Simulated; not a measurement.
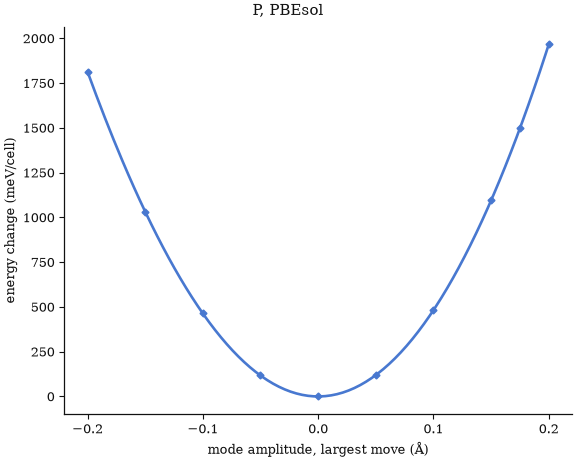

The figure shows the energy change against mode amplitude for P, space group C2/m (No. 12).

Starting cell:
```xyz
8
Lattice="4.5165 -3.9859 -0.0097 4.5165 3.9859 -0.0097 -0.0334 0.0000 5.2943" Properties=species:S:1:pos:R:3 pbc="T T T"
P     7.6816    0.0000    1.2413
P     1.3180    0.0000    4.0337
P     6.4768    0.0000    3.0861
P     2.5228    0.0000    2.1888
P     5.7727    1.1033    1.3079
P     3.2269    1.1033    3.9670
P     3.2269   -1.1033    3.9670
P     5.7727   -1.1033    1.3079
```

Displacement pattern for amplitude 1 (x, y, z for each atom, in the order of the cell):
| atom | x | y | z |
| --- | --- | --- | --- |
| P1 | −0.42 | 0.00 | −0.35 |
| P2 | 0.42 | 0.00 | 0.35 |
| P3 | 0.00 | 0.00 | 1.00 |
| P4 | 0.00 | 0.00 | −1.00 |
| P5 | 0.21 | −0.44 | −0.32 |
| P6 | −0.21 | −0.44 | 0.32 |
| P7 | −0.21 | 0.44 | 0.32 |
| P8 | 0.21 | 0.44 | −0.32 |

Method: a normal mode of the cell frozen into a crystal at growing amplitude, by plane-wave density functional theory with PAW datasets, free energies less that of the undisturbed cell; scalar-relativistic. Level: PBEsol, no spin polarisation.

- wave cutoff: 420 eV
- k mesh: 6×6×6
- occupations: Gaussian
- smearing width: 0.05 eV
- k shift: (0, 0, 0) (mesh steps)
- start: relaxed

**Is the given structure stable along this path?**

Yes: the energy rises on both sides of the starting structure, which is therefore a minimum along this path.

**What does the calculation give for the harmonic force constant k (E = k x²/2 near the start)?**

94.6 eV/Å².

**What does the calculation give for the phonon wavenumber?**

458 cm⁻¹.

Time and hardware: 10 of the runs behind this (PBEsol single point; inputs of 8 atoms) needed 12 to 17 s of wall time each (median 12 s), on 2 threads of Arm Neoverse V1. Launch command: `dft run input.yaml --threads 2 --pin off --max-ram 5120MiB --backend cpu --events-out ev --progress --plain --runs-dir out`. The hosts were shared with other jobs. The program was a development build.
